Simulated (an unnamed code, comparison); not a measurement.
System: SiC (4H), space group P6_3mc (No. 186).

Starting cell:
```xyz
8
Lattice="3.0757 0.0000 0.0000 -1.5378 2.6636 0.0000 0.0000 0.0000 10.0706" Properties=species:S:1:pos:R:3 pbc="T T T"
Si    1.5378    0.8879    9.4447
Si    0.0000    1.7758    4.4094
Si    0.0000    0.0000    6.9275
Si    0.0000    0.0000    1.8922
C     1.5378    0.8879    7.5510
C     0.0000    1.7758    2.5157
C     0.0000    0.0000    5.0400
C     0.0000    0.0000    0.0046
```

How it was computed, with the unnamed code: density functional and related methods for the ideal system with static nuclei, beside a published experiment.

method r2SCAN; wave cutoff 500 eV; k mesh 9x9x4.

The measurement: mid-infrared spectroscopic ellipsometry; bulk crystal.

Where a cell is printed it is the start; the values come from the cell relaxed at the level named.

Describe the result: the comparison of calculated and measured values of the phonon frequency. The cases: E1 no.3; E1 no.3 (LO); A1 no.3 (LO).

The mean deviation, computed less measured, is 6.0 cm⁻¹ and the mean absolute deviation 6.0 cm⁻¹; every computed value is too high. The values, computed (measured): E1 no.3 800.8 (798.0); E1 no.3 (LO) 978.3 (970.5); A1 no.3 (LO) 970.9 (963.6).

```json
{"value": "E1 no.3", "computed phonon frequency (cm⁻¹)": "800.8", "measured": "798.0"}
{"value": "E1 no.3 (LO)", "computed phonon frequency (cm⁻¹)": "978.3", "measured": "970.5"}
{"value": "A1 no.3 (LO)", "computed phonon frequency (cm⁻¹)": "970.9", "measured": "963.6"}
```

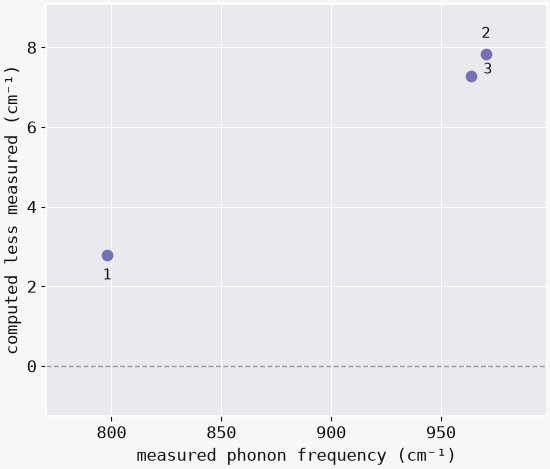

The deviations are plotted against the measured values. Points: 1 = E1 no.3; 2 = E1 no.3 (LO); 3 = A1 no.3 (LO).

Keep in mind: about the measurement of E1 no.3: model-fit value from a separate bare substrate; same quantity: the strong infrared TO mode with its dipole perpendicular to c is E1 no. 3, the other E1 modes having almost no infrared strength; about the measurement of E1 no.3 (LO): model-fit value from a separate bare substrate; same quantity: LO partner of the strong E1 mode; the substrate is semi-insulating, so no plasmon coupling is expected; about the measurement of A1 no.3 (LO): model-fit value from a separate bare substrate; parallel TO given as 788 cm-1 without uncertainty; same quantity: the main polar LO mode along c is the uppermost A1 LO level, as the LO levels are counted upwards and the strong TO is A1 no. 2; semi-insulating, so no plasmon coupling is expected.

Notes kept with the whole set of runs made for this paper; some concern runs or levels that aren't shown here:
- Warning in the output of PBE, cutoff lowered to 240 eV gamma on 12×12×4: Warning: basis.ecutwfc = 240 eV is below the records' recommended 420 eV, and the density's cutoff is lower with it unless basis.ecutrho_ratio is high enough to keep the records' density cutoff: compare with a run at a higher cutoff
- The levels marked 'coarse k mesh' or 'cutoff lowered' are unconverged on purpose, to show what the saving costs.
- The runs used are flagged as follows: the cutoff lies below the one recommended for the datasets (PBE, cutoff lowered to 240 eV gamma on 12×12×4).

Time and hardware: 10 of the runs behind this (unnamed code) needed 8.1 s to 30 min of wall time each (median 1.7 min), on 1 to 4 threads of various Arm Neoverse and Intel Xeon processors. Of these: r2SCAN cell relaxation (8 atoms), 11 s on 4 threads; PBE cell relaxation (3 runs, 8 atoms), 8.1 to 39 s each on 1 to 2 threads; r2SCAN phonon run, 2.8 min on 4 threads; PBE phonon run (3 runs), 2.9 to 25 min each on 1 to 2 threads. Launch command of the longest: `dft run input.yaml --threads 2 --pin off --max-ram 5120MiB --backend cpu --events-out ev --progress --plain --runs-dir out`. This isn't a like-for-like benchmark. The hosts were shared, and the unnamed code was a development build.
